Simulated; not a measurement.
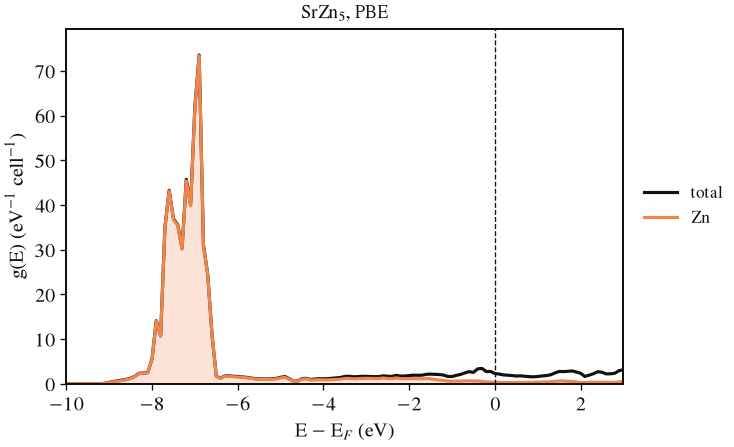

Density of states. Energies are counted from the Fermi level. The partial curves are projected on Löwdin-orthogonalised atomic shells; they sum to less than the total at higher energies, where shells without a projector contribute.

System: SrZn5, space group P6/mmm, 6 atoms in the cell; a = 5.61 Å, b = 5.61 Å, c = 4.20 Å, α = 90.00°, β = 90.00°, γ = 120.00°.

Computed with an electronic-structure code: DFT PBE, scalar-relativistic, plane waves, PAW, no spin polarisation, 9×9×8 k mesh, 420 eV cutoff, Gaussian smearing of 0.1 eV.

> Metal or insulator, and how many states lie at the Fermi level?

It is a metal. The density of states at the Fermi level is about 2.4 per eV and cell (mean within 0.25 eV), or 0.39 per atom.

> Where is the tallest peak in the window, and which states make it?

The tallest peak in the window is at −6.9 eV; by projected weight it is Zn almost alone.

Timing: the PBE single point behind this (6 atoms in its input) needed 1.9 min on one thread (processor not recorded). The program was a development build.
